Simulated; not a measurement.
# Two runs on ZrN

System: ZrN (2 atoms in the cell).
Method of run A: DFT with PBE, PAW plane waves, no spin polarisation.

The structure derives from an entry of the Crystallography Open Database. Text and figures count atoms from 1; the logs count them from 0 in places.

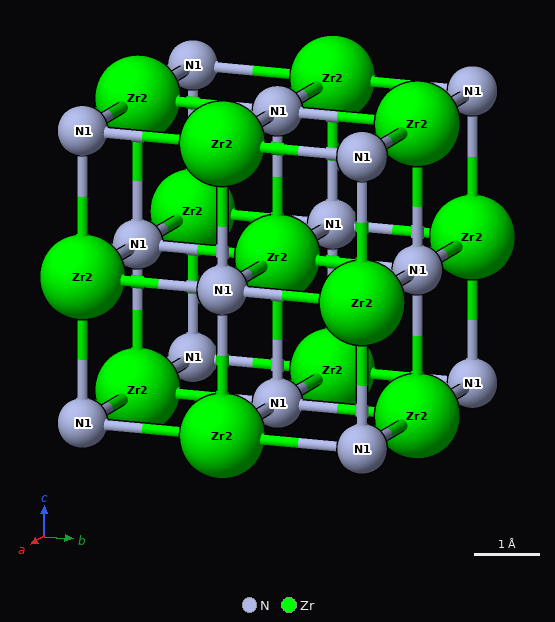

Figure 1. The structure as given in the input (ball-and-stick view of the cell 4 times as large as that of the calculation, set on its symmetry axes, seen slightly off an axis; atoms are numbered from 1 in the order of the input).

**The input, run A**
```yaml
crystal:
  lattice:
    - [0.0, 2.322719, 2.322719]
    - [2.322719, 0.0, 2.322719]
    - [2.322719, 2.322719, 0.0]
  atoms:
    - { symbol: "N", position: [0.0, 0.0, 0.0] }
    - { symbol: Zr, position: [0.5, 0.5, 0.5] }
  symmetry: { tolerance: 0.0003 }
kpoints:
  mp_grid: { grid: [7, 7, 7], shift: [0, 0, 0] }
magnetization:
  spin_polarized: false
scf:
  occupations: { method: gaussian, width: 0.2224 }
hamiltonian:
  pseudopotentials: { kind: paw }
  xc: pbe
basis:
  ecutwfc: 420
output:
  forces: true
  stress: true
  eigenvalues: true
relax:
  max_steps: 40
  cell: {}
```

Launched with:
```bash
dft run input.yaml --threads 1 --pin off --max-ram 2560MiB --backend cpu --events-out ev --progress --plain --runs-dir out
```

Hardware: 1 thread of Intel Xeon @ 2.90GHz (Ice Lake), 64 GiB of memory available, shared host.

**Output, shortened to warnings, some set-up lines, iterations and results (run A)**
```
Basis set: ecut = 420 eV, 531 PW (Γ), exchange–correlation on 48×48×48 points (8 copies of the dense FFT grid, shifted against one another)
Symmetry: 48 space group operations
k-points: 20 of 343
Initial density: superposition of atomic densities (neutral atoms: chi_scale 0, normalization atom), corrected by the library's trained network
[...]
SCF iter   1: F=—  HF=-4571.285423 eV  |F-HF|=—  |Δ(HF+E_count)|=         —  Δρ=1.00e-3  dr2=2.28e-4  ethr=1.77e-3  ⟨swp⟩=5.0  Hψ=1266  notcnv=0
SCF iter   2: F=—  HF=-4571.284959 eV  |F-HF|=—  |Δ(HF+E_count)|=   4.65e-4  Δρ=6.02e-4  dr2=1.00e-4  ethr=1.34e-6  ⟨swp⟩=2.0  Hψ=547  notcnv=0
SCF iter   3: F=—  HF=-4571.284968 eV  |F-HF|=—  |Δ(HF+E_count)|=   9.48e-6  Δρ=1.94e-4  dr2=8.25e-6  ethr=5.90e-7  ⟨swp⟩=2.5  Hψ=395  notcnv=0
SCF iter   4: F=—  HF=-4571.284967 eV  |F-HF|=—  |Δ(HF+E_count)|=   9.75e-7  Δρ=4.79e-5  dr2=4.19e-7  ethr=4.86e-8  ⟨swp⟩=2.4  Hψ=432  notcnv=0
SCF iter   5: F=-4571.284967 eV  HF=-4571.284967 eV  |F-HF|=2.14e-9  |Δ(HF+E_count)|=   7.45e-8  Δρ=6.33e-6  dr2=5.76e-9  ethr=2.46e-9  ⟨swp⟩=2.0  Hψ=433  notcnv=0
[... 48 lines ...]
SCF iter   6: F=-4571.303475 eV  HF=-4571.303475 eV  |F-HF|=0.00e0  |Δ(HF+E_count)|=  9.09e-13  Δρ=1.37e-9  dr2=7.91e-17  ethr=1.00e-12  ⟨swp⟩=1.0  Hψ=260  notcnv=0
SCF iter   7: F=-4571.303475 eV  HF=-4571.303475 eV  |F-HF|=0.00e0  |Δ(HF+E_count)|=    0.00e0  Δρ=4.50e-10  dr2=2.89e-17  ethr=1.00e-12  ⟨swp⟩=1.0  Hψ=260  notcnv=0
SCF iter   8: F=-4571.303475 eV  HF=-4571.303475 eV  |F-HF|=9.09e-13  |Δ(HF+E_count)|=    0.00e0  Δρ=6.28e-11  dr2=3.46e-19  ethr=1.00e-12  ⟨swp⟩=1.7  Hψ=624  notcnv=0
SCF 7 converged in 8 iterations: F = -4571.303475 eV  dr2 = 3.46e-19
relax step   7: F+E_penalty+E_count = -4571.30347483 eV  Δ(F+E_penalty+E_count) = +1.534e-4 eV  max|allowed force component| = 8.415e-30 eV/Å  Δτ_max = 0.0000 Å  P = -0.001 …
basis re-selected at this cell: Δ(F+E_penalty+E_count) = +1.534e-4 eV, ΔP = -0.000 GPa vs the last step (what re-selecting the basis moved, of the pressure what is left beyond the Pulay correction that the steps carried, after the strain that the cell walked since its last selection, with what the …
SCF converged after 8 iterations
Free energy (F): -4571.303475 eV
Harris-Foulkes:  -4571.303475 eV  (|F-HF|=9.09e-13)
Internal energy: -4571.284138 eV  (E = F + TS)
E sigma→0 (E₀):  -4571.293806 eV
Entropy (-TS):   -0.019337 eV (-9.669 meV/atom)
Fermi energy:    17.686238 eV
--- Per-component energies (eV) ---
  E_band       = -28.222819
  E_kinetic    = 467.115089
  E_local      = -627.177166  (includes V_loc(G=0)·N_el)
  E_nonlocal   = 123.170055
  E_hartree    = 188.761860
  E_xc         = -224.147526
  E_vxc        = -270.584853  (∫ρ·V_xc dr)
  E_paw        = -3080.405980  (= ΣΔE_a)
  E_vpaw       = -98.269782  (= ΣTr[D̂ρ^β])
  E_aug_tail   = 0.000118  (compensation charges beyond the density's cutoff)
  E_ewald      = -1418.600588
  E_smearing   = -0.019337  (= −TS)
  E_closure    = -0.000000  (closes the sum)
  Σ components = -4571.303475   (vs F -4571.303475, Δ=0.00e0)
--- Forces (eV/Å), atoms counted from 1 ---
  atom   1  N      0.00000000     0.00000000     0.00000000
  atom   2  Zr     0.00000000     0.00000000     0.00000000
  max |Σ_I F_I| component: 1.68e-29 eV/Å
--- Stress (GPa, compression-positive) ---
       -0.000591      -0.000000      -0.000000
       -0.000000      -0.000591       0.000000
       -0.000000       0.000000      -0.000591
  P = ⅓ Tr σ = -0.0006 GPa (-0.006 kbar)
--- Relaxed structure (5 steps of the walk, 5 accepted, 2 SCFs on fresh bases) ---
  F+E_penalty+E_count = -4571.30347483 eV   max|allowed force component| = 8.415e-30 eV/Å   (the final SCF, on the basis selected at the relaxed cell)
  cell:  # Å, volume = 24.2744 Å³
    - [2.3260572372332532e-33, 2.2981200313589065, 2.2981200313589065]
    - [2.2981200313589065, 4.749842116495444e-33, 2.2981200313589065]
    - [2.2981200313589065, 2.2981200313589065, 2.003317168402111e-34]
  atoms:
    - { symbol: N, position: [-1.2955788186258243e-36, 1.511508621736249e-36, 1.5115086217327142e-36] }
    - { symbol: Zr, position: [0.5, 0.5, 0.5] }
```

For run B the input was changed thus:
```diff
+  hubbard: { sites: [{ species: Zr, l: d, u_eff: 1.0 }], double_counting: fll }
+  write_density: true
+  write_potential: true
+  elf: true
+  volumetric_format: npy
```

What does this change do to the results?

The total energies belong to different models, so their difference says nothing on which is more stable or more accurate. The volume per atom goes from 12.14 to 12.19 Å³. The SCF takes 32 iterations over all geometry steps against 44. On the same kind of shared host run B took about 1.4 times as long. The two runs start from different initial densities, which also moves the count.

**Output, shortened to warnings, some set-up lines, iterations and results (run B)**
```
Basis set: ecut = 420 eV, 531 PW (Γ), exchange–correlation on 48×48×48 points (8 copies of the dense FFT grid, shifted against one another)
Symmetry: 48 space group operations
k-points: 20 of 343
Initial density: superposition of atomic densities (chi_scale 0.1, normalization cell, long waves kept (reshape's long-wave potential 0.00 eV rms))
[...]
SCF iter   1: F=—  HF=-4570.356436 eV  |F-HF|=—  |Δ(HF+E_count)|=         —  Δρ=4.58e-2  dr2=7.14e-1  ethr=3.10e-3  ⟨swp⟩=5.0  Hψ=1231  notcnv=0
SCF iter   2: F=—  HF=-4570.261824 eV  |F-HF|=—  |Δ(HF+E_count)|=   9.46e-2  Δρ=2.50e-2  dr2=7.92e-2  ethr=3.10e-3  ⟨swp⟩=2.0  Hψ=486  notcnv=0  defer=3
SCF iter   3: F=—  HF=-4570.273583 eV  |F-HF|=—  |Δ(HF+E_count)|=   1.18e-2  Δρ=8.95e-3  dr2=2.11e-2  ethr=4.66e-4  ⟨swp⟩=1.0  Hψ=257  notcnv=0  defer=3
SCF iter   4: F=—  HF=-4570.273008 eV  |F-HF|=—  |Δ(HF+E_count)|=   5.75e-4  Δρ=9.80e-4  dr2=2.30e-4  ethr=1.24e-4  ⟨swp⟩=2.4  Hψ=331  notcnv=0  defer=3
SCF iter   5: F=—  HF=-4570.273050 eV  |F-HF|=—  |Δ(HF+E_count)|=   4.18e-5  Δρ=2.00e-4  dr2=1.17e-5  ethr=1.35e-6  ⟨swp⟩=2.0  Hψ=348  notcnv=0  defer=3
[... 36 lines ...]
SCF iter   2: F=—  HF=-4570.286513 eV  |F-HF|=—  |Δ(HF+E_count)|=   2.53e-6  Δρ=6.29e-6  dr2=3.59e-9  ethr=4.96e-11  ⟨swp⟩=2.1  Hψ=430  notcnv=0
SCF iter   3: F=—  HF=-4570.286513 eV  |F-HF|=—  |Δ(HF+E_count)|=   2.94e-9  Δρ=4.03e-6  dr2=2.60e-9  ethr=2.11e-11  ⟨swp⟩=2.0  Hψ=347  notcnv=0
SCF iter   4: F=-4570.286513 eV  HF=-4570.286513 eV  |F-HF|=2.36e-11  |Δ(HF+E_count)|=  8.73e-11  Δρ=4.15e-7  dr2=7.42e-12  ethr=1.00e-12  ⟨swp⟩=4.7  Hψ=1233  notcnv=0
SCF 7 converged in 4 iterations: F = -4570.286513 eV  dr2 = 7.42e-12
relax step   7: F+E_penalty+E_count = -4570.28651281 eV  Δ(F+E_penalty+E_count) = +1.368e-4 eV  max|allowed force component| = 7.494e-30 eV/Å  Δτ_max = 0.0000 Å  P = -0.002 …
basis re-selected at this cell: Δ(F+E_penalty+E_count) = +1.368e-4 eV, ΔP = -0.002 GPa vs the last step (what re-selecting the basis moved, of the pressure what is left beyond the Pulay correction that the steps carried, after the strain that the cell walked since its last selection, with what the …
SCF converged after 4 iterations
Free energy (F): -4570.286513 eV
Harris-Foulkes:  -4570.286513 eV  (|F-HF|=2.36e-11)
Internal energy: -4570.266898 eV  (E = F + TS)
E sigma→0 (E₀):  -4570.276705 eV
Entropy (-TS):   -0.019615 eV (-9.808 meV/atom)
Fermi energy:    17.761263 eV
--- Per-component energies (eV) ---
  E_band       = -29.095151
  E_kinetic    = 466.915810
  E_local      = -629.768363  (includes V_loc(G=0)·N_el)
  E_nonlocal   = 123.038988
  E_hartree    = 189.422338
  E_xc         = -224.112882
  E_vxc        = -270.528493  (∫ρ·V_xc dr)
  E_hubbard    = 1.013379  (on-site DFT+U / exact-exchange correction)
  E_vhub       = 0.613186  (the Hubbard potential's part of the band-sum identity)
  E_paw        = -3080.354868  (= ΣΔE_a)
  E_vpaw       = -98.211070  (= ΣTr[D̂ρ^β])
  E_aug_tail   = 0.000114  (compensation charges beyond the density's cutoff)
  E_ewald      = -1416.421413
  E_smearing   = -0.019615  (= −TS)
  E_closure    = -0.000000  (closes the sum)
  Σ components = -4570.286513   (vs F -4570.286513, Δ=0.00e0)
--- Forces (eV/Å), atoms counted from 1 ---
  atom   1  N     -0.00000000     0.00000000     0.00000000
  atom   2  Zr     0.00000000    -0.00000000    -0.00000000
  max |Σ_I F_I| component: 1.45e-29 eV/Å
--- Stress (GPa, compression-positive) ---
       -0.002036      -0.000000      -0.000000
       -0.000000      -0.002036       0.000000
       -0.000000       0.000000      -0.002036
  P = ⅓ Tr σ = -0.0020 GPa (-0.020 kbar)
Occupation matrices written to [file]
--- Relaxed structure (5 steps of the walk, 5 accepted, 2 SCFs on fresh bases) ---
  F+E_penalty+E_count = -4570.28651281 eV   max|allowed force component| = 7.494e-30 eV/Å   (the final SCF, on the basis selected at the relaxed cell)
  cell:  # Å, volume = 24.3866 Å³
    - [4.052413072368071e-34, 2.30165570642805, 2.30165570642805]
    - [2.30165570642805, 8.634267137661809e-34, 2.30165570642805]
    - [2.30165570642805, 2.30165570642805, 2.551666775848495e-34]
  atoms:
[...]
```

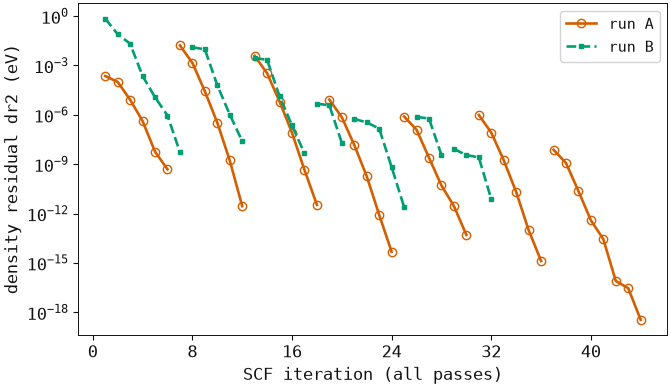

Figure 2. Convergence of the two runs: density residual dr2 against the SCF iteration. A break in a curve parts two SCF passes. Run A takes 44 iterations in all, and run B takes 32.

**The two runs side by side**

| quantity | run A | run B |
| --- | --- | --- |
| outcome | converged | converged |
| free energy per atom (eV) | −2285.6517 | −2285.1433 |
| energy per atom, smearing taken to zero (eV) | −2285.6469 | −2285.1384 |
| pressure (GPa) | 0.00 | 0.00 |
| volume per atom (Å³) | 12.14 | 12.19 |
| largest force (eV/Å) | 0.000 | 0.000 |
| SCF iterations | 44 | 32 |
| irreducible k-points | 20 | 20 |
| wall time (shared host) | 4.4 s | 6.2 s |

For both runs: The cell holds an odd number of electrons but the run has no spin polarisation.
